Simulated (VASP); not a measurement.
**A series of single points on HgS**

System: HgS (P3₂21, 6 atoms in the cell).
Method: Kohn-Sham DFT of a periodic cell, PBEsol, VASP PAW PBE potentials, recommended, no spin polarisation (VASP 6.6.1).

The 7 runs differ only in the geometry, by an even scaling of the cell at fixed fractional positions. The structure derives from an entry of the Crystallography Open Database.

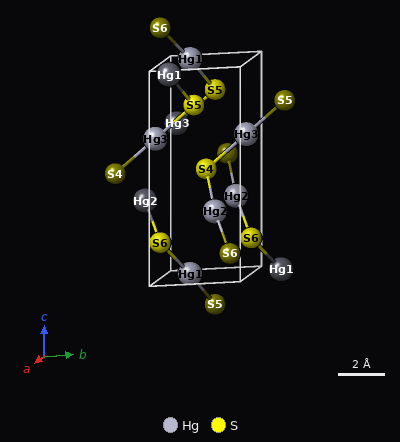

Figure 1. The structure of run 4 (ball-and-stick view of the cell of the calculation, seen slightly off an axis; neighbours outside the cell are drawn fainter; atoms are numbered from 1 in the order of the input).

## INCAR of run 4
```
SYSTEM = HgS
  PREC = Accurate
  ENCUT = 520
  EDIFF = 1E-7
  ISMEAR = -1
  SIGMA = 0.05
  LREAL = .False.
  LASPH = .True.
  NELM = 80
  ALGO = Normal
  ISIF = 2
  LWAVE = .False.
  LCHARG = .False.
  GGA = PS
  NBANDS = 36
  KPAR = 2
```

## KPOINTS of run 4
```
regular mesh
0
Gamma
  8 8 3
  0 0 0
```

## POSCAR of run 4
```
HgS
1.0
    4.1450000000      0.0000000000      0.0000000000
   -2.0725000000      3.5896752987      0.0000000000
    0.0000000000      0.0000000000      9.4960000000
Hg S
3 3
Direct
    0.2802000000      0.2802000000      0.0000000000
    0.0000000000      0.7198000000      0.3333333333
    0.7198000000      0.0000000000      0.6666666667
    0.5111000000      0.5111000000      0.5000000000
    0.0000000000      0.4889000000      0.8333333333
    0.4889000000      0.0000000000      0.1666666667
```

Command:
```bash
cat potpaw_PBE.64/Hg/POTCAR potpaw_PBE.64/S/POTCAR > POTCAR
mpirun -np 2 vasp_std > vasp.out
```

Run 5 differs from it as follows:
```diff
-    4.1450000000      0.0000000000      0.0000000000
-   -2.0725000000      3.5896752987      0.0000000000
-    0.0000000000      0.0000000000      9.4960000000
+    4.1724511311      0.0000000000      0.0000000000
+   -2.0862255656      3.6134486756      0.0000000000
+    0.0000000000      0.0000000000      9.5588892500
```

## Results, with one run withheld

```tsv
run	volume per atom (Å³)	free energy per atom, from the lowest run given (meV)	pressure (GPa)	gap on the mesh (eV)
1	22.136	30.54	6.08	1.56
2	22.607	15.29	4.18	1.49
3	23.078	5.30	2.49	1.43
4	23.549	0.00	0.99	1.37
5	24.020	?	?	?
6	24.491	1.42	−1.56	1.26
7	24.962	7.27	−2.57	1.21
```

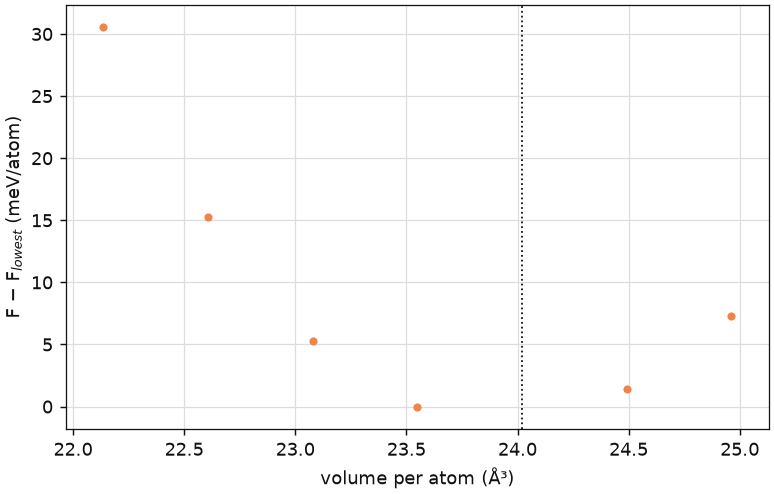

Figure 2. Free energy per atom of the runs given; the dotted line marks run 5.

Fit the runs given and predict run 5.

A cubic polynomial in V^(−2/3) (the Birch–Murnaghan form), fitted to the 6 runs given, misses them by under 0.01 meV per atom. With x = V^(−2/3) − 0.12211 Å⁻², it reads F = 0.87873 + 2540.8 x + 7.7287e+05 x² + 3.0279e+06 x³ (meV per atom). At run 5 it gives −1.14 meV per atom, and the run itself gives −1.13. The slope of the fit gives a pressure −dF/dV of −0.27 GPa there, and the run prints −0.38 GPa. The two needn't agree exactly: the fit is approximate, and the printed stress carries an error of its own. The fit has its minimum at 23.922 Å³ per atom, where V d²F/dV² gives 65.5 GPa. Cell shape and fractional positions are held, so this is the stiffness under even scaling; the relaxed bulk modulus wasn't computed and can be far lower in a crystal of layers, chains or molecules like this one. The gap on the mesh goes, without turning, from 1.56 eV in run 1 to 1.21 eV in run 7; run 5 has 1.32 eV. These are gaps of this functional on this mesh, which can miss the band edges; they aren't the measured gap.

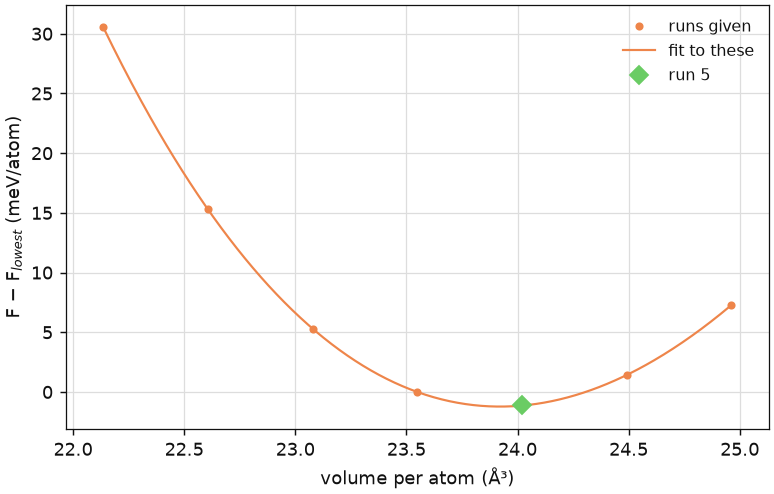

Figure 3. The fit and the withheld run.

## OSZICAR and lines of OUTCAR (run 5)
```
N       E                     dE             d eps       ncg     rms          rms(c)
DAV:   1     0.396853213905E+03    0.39685E+03   -0.25555E+04  1800   0.138E+03
DAV:   2     0.846424586231E+01   -0.38839E+03   -0.37288E+03  1912   0.335E+02
DAV:   3    -0.170025659085E+02   -0.25467E+02   -0.25237E+02  2200   0.834E+01
DAV:   4    -0.173427936271E+02   -0.34023E+00   -0.33963E+00  1984   0.950E+00
DAV:   5    -0.173476454294E+02   -0.48518E-02   -0.48513E-02  2076   0.119E+00    0.167E+01
DAV:   6    -0.157829030027E+02    0.15647E+01   -0.36668E+00  2292   0.182E+01    0.130E+01
DAV:   7    -0.157809050502E+02    0.19980E-02   -0.12132E+00  1932   0.500E+00    0.493E+00
DAV:   8    -0.157605358185E+02    0.20369E-01   -0.15317E-01  2024   0.321E+00    0.672E-01
DAV:   9    -0.157585638668E+02    0.19720E-02   -0.18399E-02  1944   0.125E+00    0.182E-01
DAV:  10    -0.157586306761E+02   -0.66809E-04   -0.93397E-04  1960   0.169E-01    0.141E-01
DAV:  11    -0.157586210548E+02    0.96213E-05   -0.27571E-04  1948   0.123E-01    0.418E-02
DAV:  12    -0.157586334023E+02   -0.12348E-04   -0.54380E-05  1880   0.453E-02    0.299E-02
DAV:  13    -0.157586333520E+02    0.50289E-07   -0.54567E-07  2036   0.409E-03
   1 F= -.15758633E+02 E0= -.15758633E+02  d E =-.100356E-06
[... from OUTCAR:]
  free energy    TOTEN  =       -15.75863335 eV
  energy without entropy =      -15.75863325  energy(sigma->0) =      -15.75863330
 E-fermi :   2.7463     XC(G=0):  -9.8870     alpha+bet : -7.5142
  free  energy   TOTEN  =       -15.7586333520 eV
  energy  without entropy=      -15.7586332517  energy(sigma->0) =      -15.75863330
```

Notes: Spin–orbit coupling is left out, which matters for Hg.

Wall times with 6 atoms in the input: PBEsol equation of state (6 runs), 58 to 84 s each; PBEsol single point, 83 s. They ran on 2 MPI ranks of Intel Xeon 6975P-C (Granite Rapids). This isn't a like-for-like benchmark. The hosts were shared with other jobs.
